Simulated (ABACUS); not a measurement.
## Energy of HoSe along an even scaling of the cell

System: HoSe (Fm-3m, 2 atoms in the cell).
Method: Kohn-Sham DFT of a periodic cell, PBE, PseudoDojo NC SR 0.4.1 PBE standard, lanthanides 3+ (f in core), spin-polarised (ABACUS 3.10.1).

The 7 runs differ only in the geometry, by an even scaling of the cell at fixed fractional positions. The structure derives from an entry of the Crystallography Open Database.

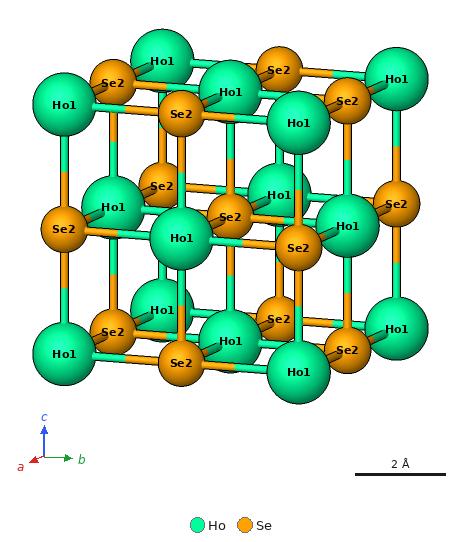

Figure 1. The structure of run 4 (ball-and-stick view of the cell 4 times as large as that of the calculation, set on its symmetry axes, seen slightly off an axis; atoms are numbered from 1 in the order of the input).

**Input of run 4**
```
INPUT_PARAMETERS
suffix              HoSe
calculation         scf
basis_type          pw
pseudo_dir          ./
symmetry            1
dft_functional      pbe
ecutwfc             87
pseudo_rcut         10
nspin               2
nbands              18
ks_solver           dav
smearing_method     fd
smearing_sigma      0.00367493
scf_thr             1e-08
scf_nmax            100
mixing_type         broyden
mixing_beta         0.4
cal_force           1
cal_stress          1
kpar                4
```

**File STRU of run 4**
```
ATOMIC_SPECIES
Ho 164.9303 Ho.upf
Se 78.9710 Se.upf

LATTICE_CONSTANT
1.8897261246

LATTICE_VECTORS
0.0000000000 2.8400000000 2.8400000000
2.8400000000 0.0000000000 2.8400000000
2.8400000000 2.8400000000 0.0000000000

ATOMIC_POSITIONS
Direct

Ho
0.0
1
0.0000000000 0.0000000000 0.0000000000 1 1 1 mag 0

Se
0.0
1
0.5000000000 0.5000000000 0.5000000000 1 1 1 mag 0
```

**File KPT of run 4**
```
K_POINTS
0
Gamma
8 8 8 0 0 0
```

Command:
```bash
OMP_NUM_THREADS=1 mpirun -np 4 abacus > log
```

Run 6 differs from it as follows:
```diff
-0.0000000000 2.8400000000 2.8400000000
-2.8400000000 0.0000000000 2.8400000000
-2.8400000000 2.8400000000 0.0000000000
+0.0000000000 2.8773727068 2.8773727068
+2.8773727068 0.0000000000 2.8773727068
+2.8773727068 2.8773727068 0.0000000000
```

**Results, with one run withheld**

| run | volume per atom (Å³) | free energy per atom, from the lowest run given (meV) | pressure (GPa) |
| --- | --- | --- | --- |
| 1 | 21.532 | 47.01 | 8.48 |
| 2 | 21.990 | 26.19 | 6.10 |
| 3 | 22.448 | 11.84 | 3.95 |
| 4 | 22.906 | 3.30 | 2.03 |
| 5 | 23.364 | 0.00 | 0.29 |
| 6 | 23.823 | ? | ? |
| 7 | 24.281 | 7.01 | −2.66 |

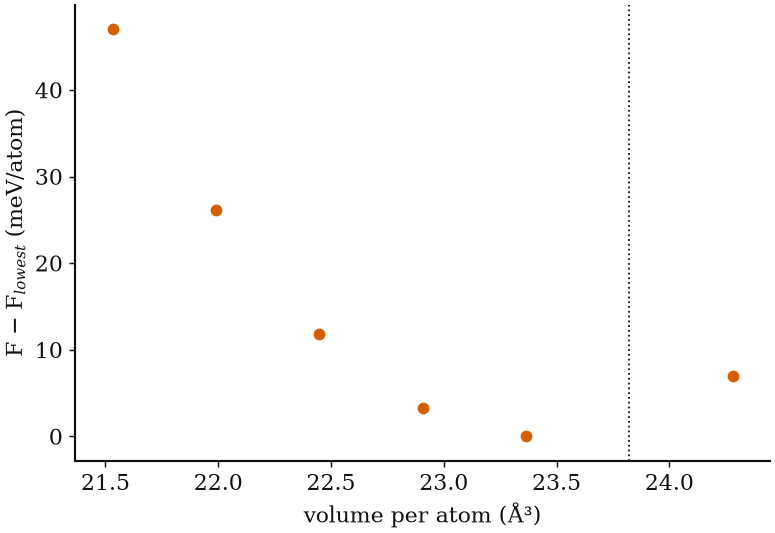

Figure 2. Free energy per atom of the runs given; the dotted line marks run 6.

What should run 6 give?

A cubic polynomial in V^(−2/3) (the Birch–Murnaghan form), fitted to the 6 runs given, misses them by at most 0.01 meV per atom. With x = V^(−2/3) − 0.12465 Å⁻², it reads F = 6.0608 + 4753.5 x + 9.2311e+05 x² + 1.6305e+06 x³ (meV per atom). At run 6 it gives 1.39 meV per atom, and the run itself gives 1.40. The slope of the fit gives a pressure −dF/dV of −1.25 GPa there, and the run prints −1.26 GPa. The fit has its minimum at 23.451 Å³ per atom, where V d²F/dV² gives 82.4 GPa: the bulk modulus at this level, since symmetry fixes the shape and the positions.

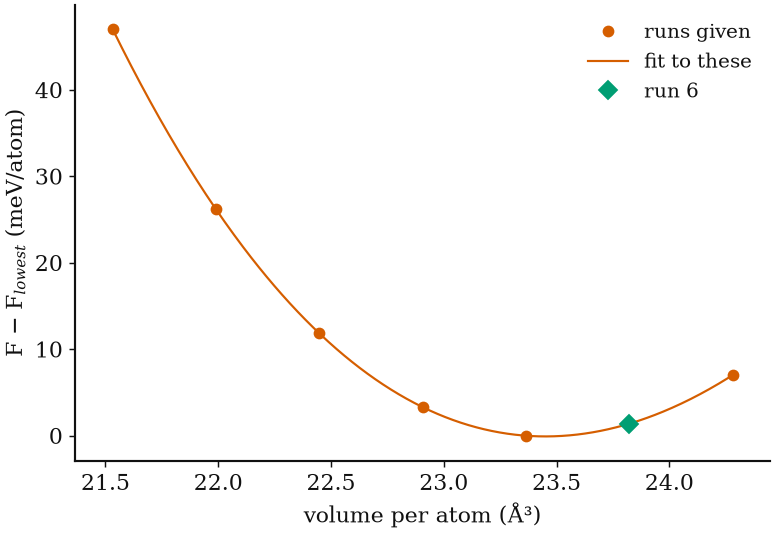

Figure 3. The fit and the withheld run.

**Some lines of the output (run 6)**
```
[...]
 E_Fermi        0.9699968740         13.1974845291
 E_Fermi        0.9679310439         13.1693774676
 E_Fermi        0.9675299384         13.1639201474
 E_Fermi        0.9674911575         13.1633925065
 E_Fermi        0.9682491095         13.1737049732
 E_Fermi        0.9684849866         13.1769142445
 E_Fermi        0.9685537329         13.1778495872
 E_Fermi        0.9685928289         13.1783815146
 E_KS(sigma->0) -331.0284910435      -4503.8736785342
 E_Fermi        0.9686032361         13.1785231118
 final etot is -4503.8790049 eV
 EFERMI = 13.178523112 eV
 TOTAL-PRESSURE: -12.639472 KBAR
 !FINAL_ETOT_IS -4503.8790048790078799 eV
```

Notes: Points of doubt noted for this run: f electrons in core.

Time and hardware: 7 timed runs behind this (PBE equation of state; inputs of 2 atoms) took 30 to 37 s of wall time each (median 33 s), on 4 MPI ranks of Intel Xeon Platinum 8259CL (Skylake/Cascade Lake). The hosts were shared with other jobs.
